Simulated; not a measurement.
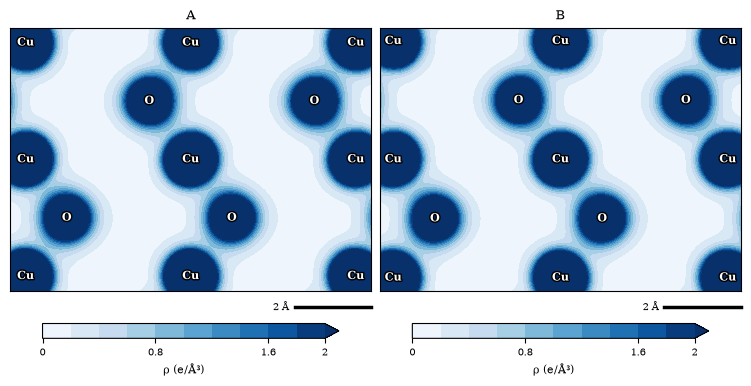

Cu$_{2}$O. The valence electron density of two cells that differ in size, on the (110) plane of each (indices in the axes of the calculation cell), at one length scale and on one colour scale: B has 13.8 Å³ an atom and A 13.2.

Space group Pn-3m; started from the Cu2O prototype.

Method: DFT PBE, spin-orbit coupling, plane waves, PAW.

Question: What changes from the larger cell to the smaller?

Answer: From the larger cell to the smaller, the shortest Cu–O contact goes from 1.89 to 1.86 Å, and the density at its midpoint from 0.74 to 0.79 e/Å³; the pressure goes from −4.0 to 0.0 GPa; the Kohn–Sham gap goes from 0.31 eV to 0.39 eV.

Cost: of two timed runs behind this (inputs of 6 atoms), the shorter took 15 s of wall time and the longer 84 s, on 4 threads of Intel Xeon Platinum 8488C (Sapphire Rapids). The hosts were shared, and the program was a development build.
